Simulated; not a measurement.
## Geometry relaxation of Al$_{3}$CoN$_{4}$ (part 2 of 2)

Continued. System: Al$_{3}$CoN$_{4}$ (8 atoms in the cell). Method: DFT PBE, scalar-relativistic, plane waves, PAW, no spin polarisation; cutoff 420 eV, 12×12×4 k-mesh, Gaussian smearing of 0.1 eV. The structure derives from a Materials Project entry. It belongs to a series of runs on one base structure; here: superlattice of 3 and 1 planes along [0 0 1].

Geometry of the input (Å; fractional positions):
```
3.0861  0.0000  0.0000
0.0000  3.0861  0.0000
0.0000  0.0000  8.7288
Al 0.0000  0.0000  0.0000
Al 0.5000  0.5000  0.2500
N  1.0000  0.5000  0.3750
N  0.5000  1.0000  0.1250
Al 0.0000  0.0000  0.5000
Co 0.5000  0.5000  0.7500
N  1.0000  0.5000  0.8750
N  0.5000  1.0000  0.6250
```

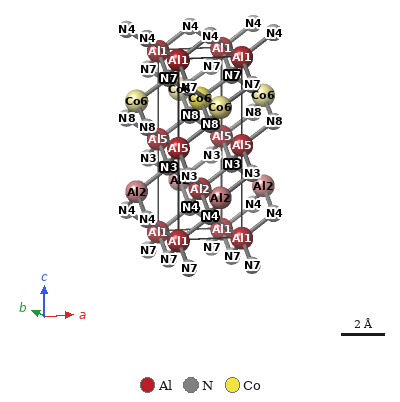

Figure 1. The geometry at step 4 of the log (ball-and-stick view of the cell of the calculation, seen slightly off an axis; neighbours outside the cell are drawn fainter; atoms are numbered from 1 in the order of the input).

Log, continued
```
SCF iter   1: F=—  HF=-8281.419309 eV  |F-HF|=—  |Δ(HF+E_count)|=         —  Δρ=2.86e-4  dr2=5.13e-5  ethr=1.06e-7  ⟨swp⟩=2.0  Hψ=12461  notcnv=0
preconditioner: auto → Kerker (q_TF=auto, 2.468 Å⁻¹)  [metal: Δε(μ)=0.035 eV  Ē_g=10.923 eV  σ=0.100 eV  W_gap=0.20  n_scr=18 (ndim 8)  ℏωp=25.0 eV  f_vac=0.000  D(μ)=2.51/eV (n_scr^D=18)]
SCF iter   2: F=—  HF=-8281.419268 eV  |F-HF|=—  |Δ(HF+E_count)|=   4.13e-5  Δρ=1.33e-4  dr2=1.43e-5  ethr=1.06e-7  ⟨swp⟩=1.0  Hψ=2604  notcnv=0
SCF iter   3: F=—  HF=-8281.419260 eV  |F-HF|=—  |Δ(HF+E_count)|=   8.24e-6  Δρ=3.72e-5  dr2=1.34e-6  ethr=3.11e-8  ⟨swp⟩=1.0  Hψ=2604  notcnv=0
SCF iter   4: F=—  HF=-8281.419260 eV  |F-HF|=—  |Δ(HF+E_count)|=   4.41e-8  Δρ=1.51e-5  dr2=1.17e-7  ethr=2.90e-9  ⟨swp⟩=2.3  Hψ=3295  notcnv=0
iter 5 did not close the SCF: its close was put off for the readings that it lacked (scf_convergence_deferred on its scf_iter line)
SCF iter   5: F=-8281.419260 eV  HF=-8281.419260 eV  |F-HF|=1.32e-8  |Δ(HF+E_count)|=   8.44e-9  Δρ=5.46e-6  dr2=1.68e-8  ethr=2.55e-10  ⟨swp⟩=2.1  Hψ=4426  notcnv=0
SCF iter   6: F=-8281.419260 eV  HF=-8281.419260 eV  |F-HF|=7.55e-10  |Δ(HF+E_count)|=   3.17e-9  Δρ=1.24e-6  dr2=1.86e-9  ethr=3.66e-11  ⟨swp⟩=1.8  Hψ=7789  notcnv=0
SCF 8 converged in 6 iterations: F = -8281.419260 eV  dr2 = 1.86e-9
relax step   8: F+E_penalty+E_count = -8281.41925957 eV  Δ(F+E_penalty+E_count) = +1.293e-5 eV  max|allowed force component| = 3.194e-4 eV/Å  Δτ_max = 0.0007 Å  P = +0.004 GPa  Ω = 83.892 Å³  energy of the carried Pulay correction = -8.172e-5 eV  (6 SCF iters, dr2 threshold 4.53e-8 eV, accepted)
iter 1 solved again at ethr=3.83e-7 eV; its pass at ethr=3.10e-3 eV (dr2=1.76e-4 eV) is discarded
SCF iter   1: F=—  HF=-8281.419380 eV  |F-HF|=—  |Δ(HF+E_count)|=         —  Δρ=5.46e-5  dr2=5.92e-8  ethr=3.83e-7  ⟨swp⟩=3.0  Hψ=18786  notcnv=0
eigensolver tolerance schedule: the retry pair's looser diagonalisation over-reported the residual by 2976.80 of it (diagonalisation noise at 0.58 of the residual, at the tolerance the schedule requests for it); recorded, not acted on — ethr = c·dr2/N_el stays at c = 1.0e-1
SCF iter   2: F=—  HF=-8281.419343 eV  |F-HF|=—  |Δ(HF+E_count)|=   3.74e-5  Δρ=2.77e-5  dr2=1.60e-8  ethr=1.29e-10  ⟨swp⟩=2.7  Hψ=4783  notcnv=0
SCF iter   3: F=—  HF=-8281.419348 eV  |F-HF|=—  |Δ(HF+E_count)|=   4.80e-6  Δρ=1.47e-6  dr2=9.10e-10  ethr=3.48e-11  ⟨swp⟩=2.4  Hψ=4044  notcnv=0
SCF iter   4: F=—  HF=-8281.419348 eV  |F-HF|=—  |Δ(HF+E_count)|=   7.45e-9  Δρ=4.28e-7  dr2=3.60e-10  ethr=1.98e-12  ⟨swp⟩=1.0  Hψ=2604  notcnv=0
SCF iter   5: F=—  HF=-8281.419348 eV  |F-HF|=—  |Δ(HF+E_count)|=  2.55e-11  Δρ=1.63e-7  dr2=1.26e-10  ethr=1.00e-12  ⟨swp⟩=1.0  Hψ=2604  notcnv=0
SCF iter   6: F=-8281.419348 eV  HF=-8281.419348 eV  |F-HF|=1.46e-11  |Δ(HF+E_count)|=  1.46e-11  Δρ=1.80e-7  dr2=2.76e-11  ethr=1.00e-12  ⟨swp⟩=5.1  Hψ=8547  notcnv=0
SCF 9 converged in 6 iterations: F = -8281.419348 eV  dr2 = 2.76e-11
relax step   9: F+E_penalty+E_count = -8281.41934786 eV  Δ(F+E_penalty+E_count) = -8.828e-5 eV  max|allowed force component| = 3.395e-4 eV/Å  Δτ_max = 0.0000 Å  P = +0.005 GPa  Ω = 83.892 Å³  stress off target by 7.85e-3 GPa  SCF on the basis re-selected at this cell (its energy is not comparable with the rows above)  (6 SCF iters)
```

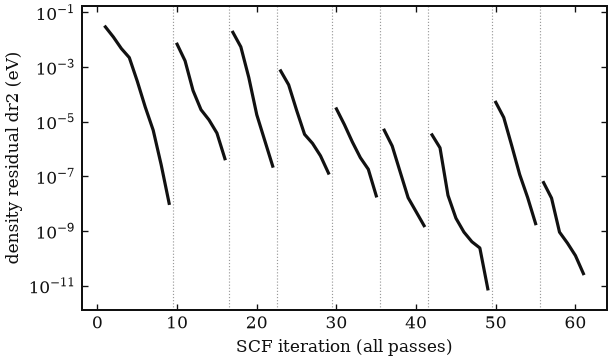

Figure 2. Convergence of the self-consistent field: density residual dr2 against the SCF iteration. The dotted lines part the SCF passes of the relaxation: geometry steps, rejected trials and re-solves on a re-selected basis. The 9 passes take 6 to 9 iterations each, 61 in all.

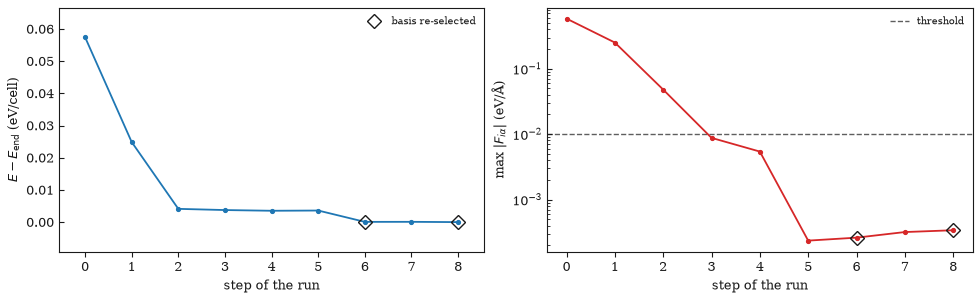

Figure 3. Progress of the relaxation, step by step (the first geometry is step 0 here and step 1 in the log).

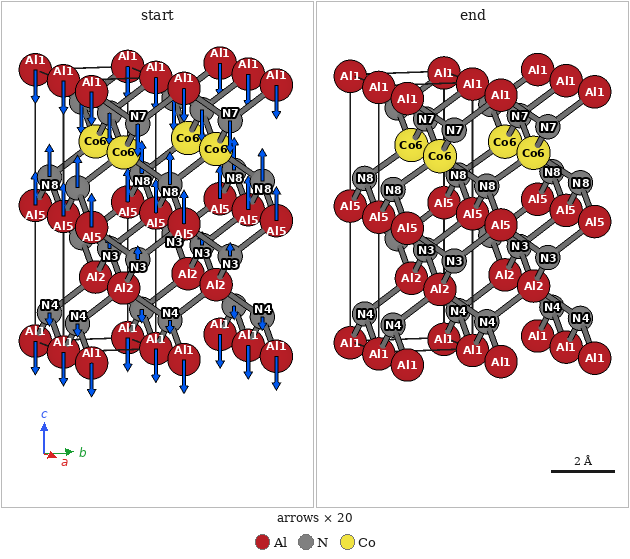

Figure 4. Before (left) and after (right) the relaxation, at one scale (ball-and-stick view of the cell of the calculation, repeated 2 × 2 × 1, seen slightly off an axis). The blue arrows give the displacements (without the part carried along by the change of the cell), magnified 20 times. The largest moves relative to the cell, 0.056 Å, are those of Al1 and Al5. Largest moves by element: Al 0.056 Å, N 0.054 Å. Co stays in place. Cell: a = b 3.086 → 3.128 Å (+1.4 %), c 8.729 → 8.574 Å (−1.8 %). Volume +0.9 %. Among the contacts that change: Al1–N4 1.890 → 1.915 Å, Co6–N7 1.890 → 1.866 Å, Al1–N7 1.890 → 1.895 Å. Among the angles that change: Co6–N7–Co6 109.5° → 113.9°, N7–Co6–N7 109.5° → 113.9°, N7–Co6–N8 109.5° → 107.3°. The space group stays P-4m2 (No. 115). The energy falls by 57.4 meV per cell of the calculation in 6 geometry steps. The largest force component goes from 0.58 to 0.00034 eV/Å. Pressure: 1.79 GPa at the start and 0.00 GPa at the end. 1 further SCF at an unchanged geometry re-selected the plane-wave basis for the new cell. The energy change given includes the shifts at the re-selections in mid-walk, which come without any move. A last SCF at the same geometry on a re-selected plane-wave basis shifts the energy by −0.1 meV per cell of the calculation. (Atoms are counted from 1 in the order of the input.)

```
basis re-selected at this cell: Δ(F+E_penalty+E_count) = -8.828e-5 eV, ΔP = +0.001 GPa vs the last step (what re-selecting the basis moved, of the pressure what is left beyond the Pulay correction that the steps carried, after the strain that the cell walked since its last selection, with what the two solves' SCF thresholds leave and, on support functions, any second-order correction that the steps lacked; it is no measure of the basis error at this ecutwfc). This SCF's stress stands 7.85e-3 GPa from its target on what of the cell is left free (relax.cell.stress_tol is 5.00e-2 GPa) and its largest allowed force component is 3.40e-4 eV/Å (relax.f_tol is 1.00e-2 eV/Å): within both
SCF converged after 6 iterations
Free energy (F): -8281.419348 eV
Harris-Foulkes:  -8281.419348 eV  (|F-HF|=1.46e-11)
Internal energy: -8281.406793 eV  (E = F + TS)
E sigma→0 (E₀):  -8281.413070 eV
Entropy (-TS):   -0.012555 eV (-1.569 meV/atom)
Fermi energy:    9.875209 eV
--- Per-component energies (eV) ---
  E_band       = -329.983030
  E_kinetic    = 1056.032813
  E_local      = -6445.165778  (includes V_loc(G=0)·N_el)
  E_nonlocal   = 665.739667
  E_hartree    = 2784.599814
  E_xc         = -522.198115
  E_vxc        = -602.321618  (∫ρ·V_xc dr)
  E_paw        = -3425.390500  (= ΣΔE_a)
  E_vpaw       = -573.468164  (= ΣTr[D̂ρ^β])
  E_aug_tail   = 0.000416  (compensation charges beyond the density's cutoff)
  E_ewald      = -2395.025110
  E_smearing   = -0.012555  (= −TS)
  E_closure    = -0.000000  (closes the sum)
  Σ components = -8281.419348   (vs F -8281.419348, Δ=0.00e0)
--- Forces (eV/Å), atoms counted from 1 ---
  atom   1  Al    -0.00000000     0.00000000     0.00019905
  atom   2  Al    -0.00000000     0.00000000    -0.00000000
  atom   3  N      0.00000000    -0.00000000    -0.00012645
  atom   4  N      0.00000000    -0.00000000     0.00012645
  atom   5  Al    -0.00000000     0.00000000    -0.00019905
  atom   6  Co    -0.00000000     0.00000000    -0.00000000
  atom   7  N      0.00000000    -0.00000000    -0.00033953
  atom   8  N      0.00000000    -0.00000000     0.00033953
  max |Σ_I F_I| component: 2.22e-16 eV/Å
--- Stress (GPa, compression-positive) ---
        0.007850      -0.000000      -0.000000
       -0.000000       0.007850      -0.000000
       -0.000000      -0.000000      -0.001055
  P = ⅓ Tr σ = 0.0049 GPa (0.049 kbar)
--- Band table (eV; the first three rows and the last of 84) ---
  k-point 0: bands = ["-85.6330", "-48.9640", "-48.8981", "-48.8981", "-7.0267", "-5.9999", "-5.8586", "-4.5096", "3.0724", "3.7924", "4.8697", "4.9424", "4.9424", "6.0383", "6.0383", "6.7937", "6.7937", "6.8821", "7.3418", "7.3418", "8.4094", "8.7732", "10.2355", "11.4541", "11.4541", "12.0901", "12.6653", "14.1018", "14.7961", "16.6502", "18.1539"]
  k-point 1: bands = ["-85.6330", "-48.9640", "-48.8981", "-48.8981", "-6.9512", "-6.3795", "-5.4382", "-4.6299", "3.0997", "3.6819", "4.9362", "4.9362", "5.0504", "6.0996", "6.0996", "6.6758", "6.6758", "6.7561", "7.4096", "7.4096", "8.4094", "8.7841", "10.2377", "11.4486", "11.4486", "12.3071", "12.6439", "14.0246", "14.5149", "16.6550", "18.1027"]
  k-point 2: bands = ["-85.6330", "-48.9640", "-48.8981", "-48.8981", "-6.7524", "-6.7047", "-5.0588", "-4.8869", "3.1349", "3.5793", "4.9301", "4.9301", "5.2368", "6.1847", "6.1847", "6.5472", "6.5472", "6.6100", "7.4639", "7.4639", "8.4094", "8.7895", "10.2689", "11.4432", "11.4432", "12.2352", "13.1591", "13.5814", "14.3420", "16.6643", "18.0339"]
  k-point 83: bands = ["-85.6314", "-48.9612", "-48.9134", "-48.9134", "-4.7435", "-4.7435", "-4.4416", "-4.4416", "2.6156", "3.2672", "3.2892", "3.8593", "5.2100", "5.4179", "5.4187", "5.4629", "5.4629", "5.6651", "5.8240", "5.8240", "8.1192", "8.1192", "8.6542", "9.2715", "9.4219", "12.4547", "12.4547", "14.8939", "14.8939", "17.3196", "17.6374"]
--- Relaxed structure (7 steps of the walk, 7 accepted, 2 SCFs on fresh bases) ---
  F+E_penalty+E_count = -8281.41934786 eV   max|allowed force component| = 3.395e-4 eV/Å   (the final SCF, on the basis selected at the relaxed cell)
  cell:  # Å, volume = 83.8921 Å³
    - [3.128061534014861, -1.3618381237682393e-34, 7.358181612485269e-33]
    - [-1.3618381237682393e-34, 3.128061534014861, 0.0]
    - [2.0812080461479712e-32, 0.0, 8.573741532531567]
  atoms:
    - { symbol: Al, position: [-5.075409654494891e-34, -3.8606681921010217e-84, -0.006521450638236121] }
    - { symbol: Al, position: [0.5000000000000001, 0.5000000000000001, 0.25] }
    - { symbol: N, position: [1.0000000000000002, 0.5000000000000001, 0.37771539356111744] }
    - { symbol: N, position: [0.5000000000000001, 1.0000000000000002, 0.12228460643888255] }
    - { symbol: Al, position: [-4.139311043867585e-34, 3.2944368572595385e-83, 0.5065214506382361] }
    - { symbol: Co, position: [0.5000000000000001, 0.5000000000000001, 0.7499999999999999] }
    - { symbol: N, position: [1.0000000000000002, 0.5000000000000001, 0.868688105220603] }
    - { symbol: N, position: [0.5000000000000001, 1.0000000000000002, 0.631311894779397] }
--- Löwdin populations: 8 sites ---
  site symbol       q [e]
     0     Al      2.0120
     1     Al      1.9443
     2      N      6.0075
     3      N      6.0075
     4     Al      2.0120
     5     Co     16.0263
     6      N      5.8368
     7      N      5.8368
  spilling = 0.006886 (of n_electrons = 46.000000)
```

File populations.tsv
```
# site	symbol	l	j	q
# orbitals = lowdin
# n_electrons = 46.000000
# spilling = 0.006886
0	Al	0_3S	-	0.592901
0	Al	1_3P	-	1.419076
1	Al	0_3S	-	0.572781
1	Al	1_3P	-	1.371536
2	N	0_2S	-	1.412813
2	N	1_2P	-	4.594736
3	N	0_2S	-	1.412813
3	N	1_2P	-	4.594736
4	Al	0_3S	-	0.592901
4	Al	1_3P	-	1.419076
5	Co	0_3S	-	1.972406
5	Co	0_4S	-	0.455816
5	Co	1_3P	-	5.990361
5	Co	2_3D	-	7.607678
6	N	0_2S	-	1.499409
6	N	1_2P	-	4.337405
7	N	0_2S	-	1.499409
7	N	1_2P	-	4.337405
```

Trajectory as extended XYZ (Å, eV, eV/Å), 9 frames, from step=1 to step=9
```
8
Lattice="3.0861 0.0000 0.0000 0.0000 3.0861 0.0000 0.0000 0.0000 8.7288" Properties=species:S:1:pos:R:3:forces:R:3 step=1 energy=-8281.36187 pressure_GPa=1.79
Al    0.0000    0.0000    0.0000    0.0000   0.0000  -0.5836
Al    1.5431    1.5431    2.1822    0.0000   0.0000   0.0000
N     3.0861    1.5431    3.2733    0.0000   0.0000  -0.0995
N     1.5431    3.0861    1.0911    0.0000   0.0000   0.0995
Al    0.0000    0.0000    4.3644    0.0000   0.0000   0.5836
Co    1.5431    1.5431    6.5466    0.0000   0.0000   0.0000
N     3.0861    1.5431    7.6377    0.0000   0.0000  -0.2538
N     1.5431    3.0861    5.4555    0.0000   0.0000   0.2538
8
Lattice="3.0990 0.0000 0.0000 0.0000 3.0990 0.0000 0.0000 0.0000 8.6944" Properties=species:S:1:pos:R:3:forces:R:3 step=2 energy=-8281.39446 pressure_GPa=0.88
Al    0.0000    0.0000   -0.0238    0.0000   0.0000  -0.2513
Al    1.5495    1.5495    2.1736    0.0000   0.0000   0.0000
N     3.0990    1.5495    3.2702    0.0000   0.0000  -0.0541
N     1.5495    3.0990    1.0770    0.0000   0.0000   0.0541
Al    0.0000    0.0000    4.3710    0.0000   0.0000   0.2513
Co    1.5495    1.5495    6.5208    0.0000   0.0000   0.0000
N     3.0990    1.5495    7.5911    0.0000   0.0000  -0.2475
N     1.5495    3.0990    5.4505    0.0000   0.0000   0.2475
8
Lattice="3.1198 0.0000 0.0000 0.0000 3.1198 0.0000 0.0000 0.0000 8.6129" Properties=species:S:1:pos:R:3:forces:R:3 step=3 energy=-8281.41523 pressure_GPa=0.11
Al    0.0000    0.0000   -0.0542    0.0000   0.0000   0.0277
Al    1.5599    1.5599    2.1532    0.0000   0.0000   0.0000
N     3.1198    1.5599    3.2523    0.0000   0.0000   0.0022
N     1.5599    3.1198    1.0542    0.0000   0.0000  -0.0022
Al    0.0000    0.0000    4.3606    0.0000   0.0000  -0.0277
Co    1.5599    1.5599    6.4597    0.0000   0.0000   0.0000
N     3.1198    1.5599    7.4872    0.0000   0.0000  -0.0480
N     1.5599    3.1198    5.4321    0.0000   0.0000   0.0480
8
Lattice="3.1262 0.0000 0.0000 0.0000 3.1262 0.0000 0.0000 0.0000 8.5858" Properties=species:S:1:pos:R:3:forces:R:3 step=4 energy=-8281.41560 pressure_GPa=-0.10
Al    0.0000    0.0000   -0.0558    0.0000   0.0000   0.0088
Al    1.5631    1.5631    2.1465    0.0000   0.0000   0.0000
N     3.1262    1.5631    3.2429    0.0000   0.0000  -0.0001
N     1.5631    3.1262    1.0500    0.0000   0.0000   0.0001
Al    0.0000    0.0000    4.3487    0.0000   0.0000  -0.0088
Co    1.5631    1.5631    6.4394    0.0000   0.0000   0.0000
N     3.1262    1.5631    7.4594    0.0000   0.0000  -0.0080
N     1.5631    3.1262    5.4194    0.0000   0.0000   0.0080
8
Lattice="3.1255 0.0000 0.0000 0.0000 3.1255 0.0000 0.0000 0.0000 8.5825" Properties=species:S:1:pos:R:3:forces:R:3 step=5 energy=-8281.41582 pressure_GPa=0.06
Al    0.0000    0.0000   -0.0557    0.0000   0.0000   0.0012
Al    1.5628    1.5628    2.1456    0.0000   0.0000   0.0000
N     3.1255    1.5628    3.2417    0.0000   0.0000   0.0004
N     1.5628    3.1255    1.0496    0.0000   0.0000  -0.0004
Al    0.0000    0.0000    4.3470    0.0000   0.0000  -0.0012
Co    1.5628    1.5628    6.4369    0.0000   0.0000   0.0000
N     3.1255    1.5628    7.4559    0.0000   0.0000   0.0054
N     1.5628    3.1255    5.4180    0.0000   0.0000  -0.0054
8
Lattice="3.1258 0.0000 0.0000 0.0000 3.1258 0.0000 0.0000 0.0000 8.5837" Properties=species:S:1:pos:R:3:forces:R:3 step=6 energy=-8281.41575 pressure_GPa=-0.00
Al    0.0000    0.0000   -0.0555    0.0000   0.0000  -0.0002
Al    1.5629    1.5629    2.1459    0.0000   0.0000   0.0000
N     3.1258    1.5629    3.2420    0.0000   0.0000  -0.0002
N     1.5629    3.1258    1.0499    0.0000   0.0000   0.0002
Al    0.0000    0.0000    4.3473    0.0000   0.0000   0.0002
Co    1.5629    1.5629    6.4378    0.0000   0.0000   0.0000
N     3.1258    1.5629    7.4573    0.0000   0.0000   0.0002
N     1.5629    3.1258    5.4182    0.0000   0.0000  -0.0002
8
Lattice="3.1258 0.0000 0.0000 0.0000 3.1258 0.0000 0.0000 0.0000 8.5837" Properties=species:S:1:pos:R:3:forces:R:3 step=7 energy=-8281.41927 pressure_GPa=0.07
Al    0.0000    0.0000   -0.0555    0.0000   0.0000  -0.0003
Al    1.5629    1.5629    2.1459    0.0000   0.0000   0.0000
N     3.1258    1.5629    3.2420    0.0000   0.0000  -0.0001
N     1.5629    3.1258    1.0499    0.0000   0.0000   0.0001
Al    0.0000    0.0000    4.3473    0.0000   0.0000   0.0003
Co    1.5629    1.5629    6.4378    0.0000   0.0000   0.0000
N     3.1258    1.5629    7.4573    0.0000   0.0000  -0.0001
N     1.5629    3.1258    5.4182    0.0000   0.0000   0.0001
8
Lattice="3.1281 0.0000 0.0000 0.0000 3.1281 0.0000 0.0000 0.0000 8.5737" Properties=species:S:1:pos:R:3:forces:R:3 step=8 energy=-8281.41926 pressure_GPa=0.00
Al    0.0000    0.0000   -0.0559    0.0000   0.0000   0.0002
Al    1.5640    1.5640    2.1434    0.0000   0.0000   0.0000
N     3.1281    1.5640    3.2384    0.0000   0.0000  -0.0001
N     1.5640    3.1281    1.0484    0.0000   0.0000   0.0001
Al    0.0000    0.0000    4.3428    0.0000   0.0000  -0.0002
Co    1.5640    1.5640    6.4303    0.0000   0.0000   0.0000
N     3.1281    1.5640    7.4479    0.0000   0.0000  -0.0003
N     1.5640    3.1281    5.4127    0.0000   0.0000   0.0003
8
Lattice="3.1281 0.0000 0.0000 0.0000 3.1281 0.0000 0.0000 0.0000 8.5737" Properties=species:S:1:pos:R:3:forces:R:3 step=9 energy=-8281.41935 pressure_GPa=0.00
Al    0.0000    0.0000   -0.0559    0.0000   0.0000   0.0002
Al    1.5640    1.5640    2.1434    0.0000   0.0000   0.0000
N     3.1281    1.5640    3.2384    0.0000   0.0000  -0.0001
N     1.5640    3.1281    1.0484    0.0000   0.0000   0.0001
Al    0.0000    0.0000    4.3428    0.0000   0.0000  -0.0002
Co    1.5640    1.5640    6.4303    0.0000   0.0000   0.0000
N     3.1281    1.5640    7.4479    0.0000   0.0000  -0.0003
N     1.5640    3.1281    5.4127    0.0000   0.0000   0.0003
```

Results in brief

- outcome: converged
- space group (tolerance 0.01 Å): P-4m2 (115)
- electrons treated: 46
- free energy: −8281.4193 eV
- Fermi energy: 9.875 eV
- gap on the k-point mesh: none (metallic)
- pressure: 0.00 GPa
- final volume: 83.89 Å³
- largest force (length of the vector) at the end: under 0.001 eV/Å
- final cell: a = 3.128 Å, b = 3.128 Å, c = 8.574 Å, α = 90.00°, β = 90.00°, γ = 90.00°
- wall time: 82 s (CPU time 2.7 min)
- peak memory: 0.47 GiB

Notes

The run has no spin polarisation, so a magnetic state may lie lower.

Hardware: 2 threads of Arm Neoverse V2. The host was shared with other jobs. The program was a development build.
